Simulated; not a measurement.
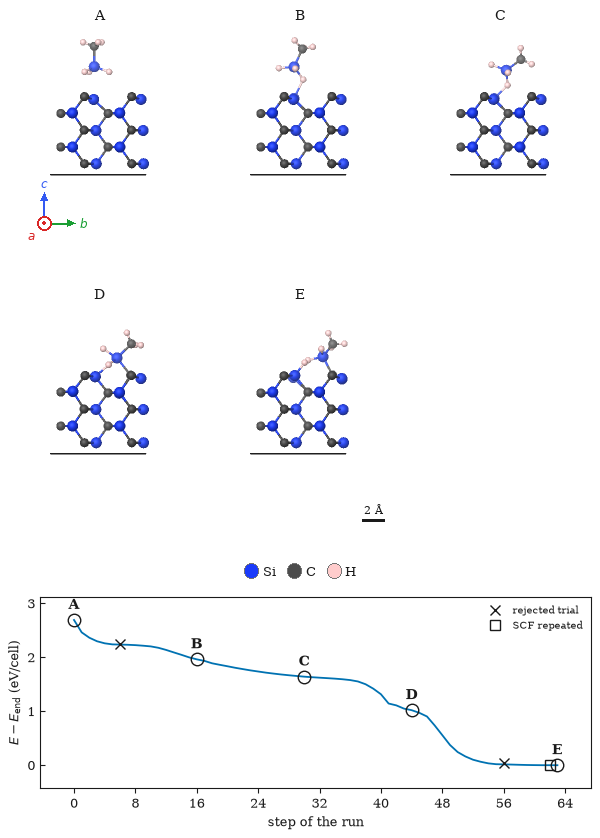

Frames of a constrained relaxation of a slab of composition Si7H2C7 (cut from the F-43m phase), marked on the history of the run. A ball-and-stick model of the cell of the calculation, outlined in the plane, without the vacuum (origin shifted), seen along the a axis.

Case: 1 MeSiH3 a cell, upright, over a bridge Si-C site. The slab is the (1 1 0) face of SiC with MeSiH3 on it. 16 atoms are held fixed.

Theory: DFT PBE+D3(BJ), scalar-relativistic, plane waves, PAW. Settings: plane-wave cutoff 420 eV; k-point mesh 3 × 2 × 1; occupations gaussian; smearing width 0.05 eV; no spin polarisation; dipole correction; atoms relaxed in a fixed cell; force threshold 0.04 eV/Å; at most 100 steps.

Describe the path.

Answer. The atom that moves furthest is an H atom (4.88 Å at 65° to the normal (−c side)). By element the largest moves are H 4.88 Å, C 3.97 Å, Si 2.91 Å. The cell doesn't change. Near-neighbour distances that change, for instance: C–Si 4.526 → 1.897 Å, Si–Si 5.279 → 2.998 Å, H–Si 3.048 → 1.493 Å, H–Si 1.470 → 2.571 Å. New near contacts form, among them: C–Si (4.53 → 1.90 Å), H–Si (3.05 → 1.49 Å). Near contacts open, among them: H–Si (1.47 → 2.57 Å). Among the angles between lasting bonds that change: Si–C–Si 99.5° → 109.9°, Si–C–Si 98.4° → 107.0°, Si–C–Si 99.5° → 108.1°. Over 60 accepted moves (63 points after the start) the energy falls by 2.694 eV per cell of the calculation. The largest force component left free by the constraints goes from 1.1 to 0.015 eV/Å. The line search rejected the trial steps at points 6, 56 of the run, counted from 0. 1 step only repeated the SCF at the same geometry. The forces were under the threshold at step 7 (counted from 0), but the run went on from there. From step 0 to 16: an H atom moves most (1.59 Å), energy −0.730 eV per cell of the calculation. From step 16 to 30: an H atom moves most (2.52 Å), energy −0.321 eV per cell of the calculation. From step 30 to 44: an H atom moves most (2.07 Å), energy −0.622 eV per cell of the calculation. From step 44 to 63: an H atom moves most (1.91 Å), energy −1.021 eV per cell of the calculation.

Limits of the set-up: the periodic images lie only 6.1 Å apart, so the values are limited by the cell's size.

Cost: the PBE+D3(BJ) relaxation behind this (48 atoms in its input) took 37 min (wall time) on 4 threads of Intel Xeon Platinum 8259CL (Skylake/Cascade Lake), with a peak memory of 3.3 GiB. The command was `dft run input.yaml --threads 4 --pin off --max-ram 10240MiB --backend cpu --events-out ev --progress --plain --runs-dir out`. The host was shared, and the program was a development build.
